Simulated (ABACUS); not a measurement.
# A series of single points on GaHO$_{2}$

System: GaHO$_{2}$ (Pmn2₁, 8 atoms in the cell).
Method: Kohn-Sham DFT of a periodic cell, PBE, PseudoDojo NC SR 0.4.1 PBE standard, no spin polarisation (ABACUS 3.10.1).

The 7 runs differ only in the geometry, by an even scaling of the cell at fixed fractional positions. The structure derives from a Materials Project entry.

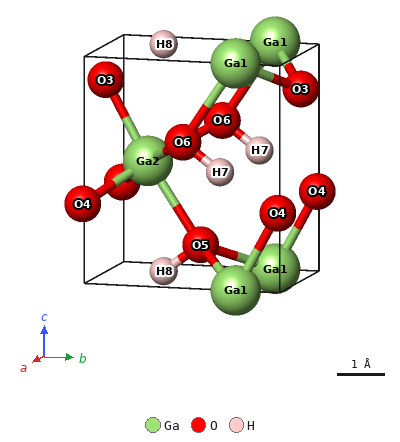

Figure 1. The structure of run 4 (ball-and-stick view of the cell of the calculation, seen slightly off an axis; atoms are numbered from 1 in the order of the input).

## Input of run 4
```
INPUT_PARAMETERS
suffix              GaHO2
calculation         scf
basis_type          pw
pseudo_dir          ./
symmetry            1
dft_functional      pbe
ecutwfc             84
pseudo_rcut         10
nspin               1
nbands              32
ks_solver           dav
smearing_method     fd
smearing_sigma      0.00367493
scf_thr             1e-08
scf_nmax            100
mixing_type         broyden
mixing_beta         0.7
cal_force           1
cal_stress          1
kpar                4
```

## File STRU of run 4
```
ATOMIC_SPECIES
Ga 69.7230 Ga.upf
O 15.9990 O.upf
H 1.0080 H.upf

LATTICE_CONSTANT
1.8897261246

LATTICE_VECTORS
2.9646530700 0.0000000000 0.0000000000
0.0000000000 4.3335555800 0.0000000000
0.0000000000 0.0000000000 4.9000694500

ATOMIC_POSITIONS
Direct

Ga
0.0
2
0.0000000000 0.7752454800 0.0012510600 1 1 1
0.5000000000 0.2247545200 0.5012510600 1 1 1

O
0.0
4
0.5000000000 0.0088000100 0.8502560500 1 1 1
0.0000000000 0.9911999900 0.3502560500 1 1 1
0.5000000000 0.4950440100 0.1430453400 1 1 1
0.0000000000 0.5049559900 0.6430453400 1 1 1

H
0.0
2
0.0000000000 0.6949349600 0.5187475500 1 1 1
0.5000000000 0.3050650400 0.0187475500 1 1 1
```

## File KPT of run 4
```
K_POINTS
0
Gamma
9 6 6 0 0 0
```

Command:
```bash
OMP_NUM_THREADS=1 mpirun -np 4 abacus > log
```

Run 6 differs from it as follows:
```diff
-2.9646530700 0.0000000000 0.0000000000
-0.0000000000 4.3335555800 0.0000000000
-0.0000000000 0.0000000000 4.9000694500
+3.0036661369 0.0000000000 0.0000000000
+0.0000000000 4.3905825879 0.0000000000
+0.0000000000 0.0000000000 4.9645514426
```

## Results, with one run withheld

| run | volume per atom (Å³) | free energy per atom, from the lowest run given (meV) | pressure (GPa) | gap on the mesh (eV) |
| --- | --- | --- | --- | --- |
| 1 | 7.397 | 47.59 | 22.59 | 4.16 |
| 2 | 7.554 | 28.21 | 16.87 | 3.91 |
| 3 | 7.712 | 14.16 | 11.72 | 3.68 |
| 4 | 7.869 | 4.92 | 7.08 | 3.46 |
| 5 | 8.027 | 0.00 | 2.89 | 3.24 |
| 6 | 8.184 | ? | ? | ? |
| 7 | 8.341 | 1.49 | −4.27 | 2.83 |

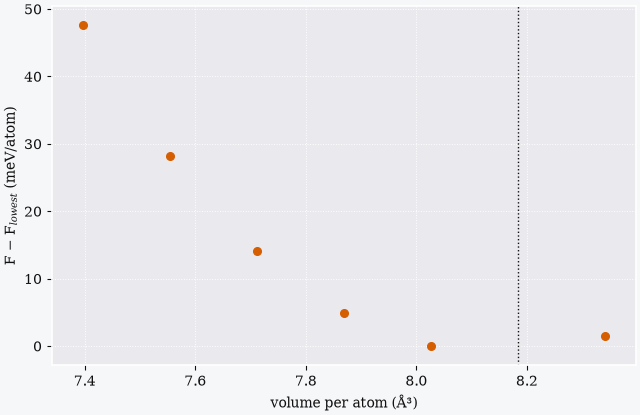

Figure 2. Free energy per atom of the runs given; the dotted line marks run 6.

Fit the runs given and predict run 6.

A cubic polynomial in V^(−2/3) (the Birch–Murnaghan form), fitted to the 6 runs given, misses them by at most 0.03 meV per atom. With x = V^(−2/3) − 0.25411 Å⁻², it reads F = 8.0392 + 2560.4 x + 1.8061e+05 x² + 1.5096e+05 x³ (meV per atom). At run 6 it gives −1.00 meV per atom, and the run itself gives −1.01. The slope of the fit gives a pressure −dF/dV of −0.82 GPa there, and the run prints −0.88 GPa. The two needn't agree exactly: the fit is approximate, and the printed stress is taken on a finite basis. The fit has its minimum at 8.148 Å³ per atom, where V d²F/dV² gives 189 GPa. Cell shape and fractional positions are held, so this is the stiffness under even scaling; the relaxed bulk modulus wasn't computed. The gap on the mesh goes, without turning, from 4.16 eV in run 1 to 2.83 eV in run 7; run 6 has 3.03 eV. These are gaps of this functional on this mesh, which can miss the band edges; they aren't the measured gap.

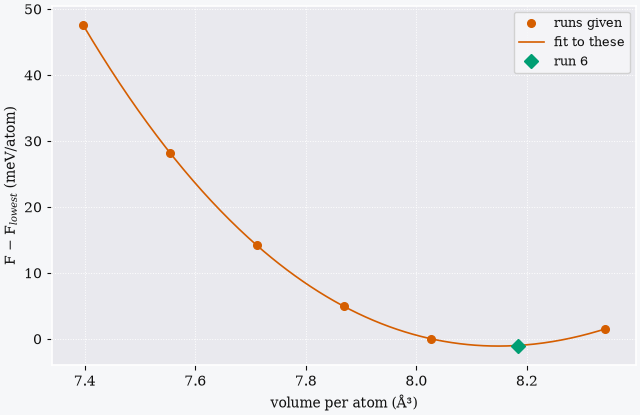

Figure 3. The fit and the withheld run.

## Some lines of the output (run 6)
```
[...]
 E_Fermi        0.5119864856         6.9659335033
 E_Fermi        0.7590853865         10.3278865256
 E_Fermi        0.6885428587         9.3681061949
 E_Fermi        0.6873393465         9.3517315714
 E_Fermi        0.6916230611         9.4100144992
 E_Fermi        0.6880564723         9.3614885688
 E_Fermi        0.6882848400         9.3645956716
 E_Fermi        0.6883223703         9.3651062970
 E_KS(sigma->0) -440.7824969504      -5997.1535371934
 E_Fermi        0.6883262977         9.3651597324
 final etot is -5997.1535372 eV
 EFERMI = 9.3651597324 eV
 TOTAL-PRESSURE: -8.763568 KBAR
 !FINAL_ETOT_IS -5997.1535371934169234 eV
```

Wall time of the runs with 8 atoms in the input: PBE equation of state (6 runs), 26 to 33 s each on 4 MPI ranks of AMD EPYC 9R45 (Zen 5); PBE single point, 96 s on 4 MPI ranks of Intel Xeon 6975P-C (Granite Rapids). Each time covers all that its run computed. The hosts were shared with other jobs.
